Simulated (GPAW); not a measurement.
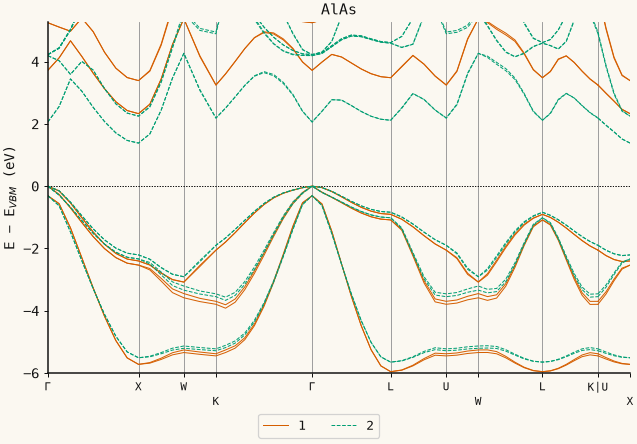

Band structures of zincblende AlAs, space group F-43m, 2 atoms in the primitive cell (cubic a = 5.661 Å), by two methods on the same cell. Each is counted from its own valence-band top.

Which curve is which? The methods: revPBE+SOC, TASK+SOC.

Answer. 1 is TASK+SOC; 2 is revPBE+SOC. TASK+SOC gives a gap of 2.33 eV along the path and revPBE+SOC gives a gap of 1.38 eV along the path.

Settings. TASK+SOC: GPAW PAW data sets (gpaw-data 1.2.1), spin-orbit coupling, no magnetisation, 8×8×8 k mesh, 600 eV cutoff, Fermi-Dirac smearing of 0.05 eV (GPAW). revPBE+SOC: the program's PAW data sets (release 1.2.1) made for this functional, spin-orbit coupling, no magnetisation, 8×8×8 k mesh, 600 eV cutoff, Fermi-Dirac smearing of 0.05 eV (GPAW 26.7.0).

The cell is at 4 GPa in revPBE+SOC and 5 GPa in TASK+SOC. Spin-orbit coupling was added after a scalar SCF, so levels and gaps hold it while energy, forces, pressure and moments don't. This program's spin-orbit splittings come out too wide for heavy elements. LDA, GGA and most meta-GGA functionals understate gaps. TASK+SOC: the PAW data sets were made with another functional.

Wall times with 2 atoms in the input: revPBE band structure, 13 s on one thread of Intel Xeon 6975P-C (Granite Rapids); TASK band structure, 50 s on one thread of AMD EPYC 9R14 (Zen 4). The times give a sense of scale, and aren't a controlled comparison. The hosts were shared, so the times are rough.
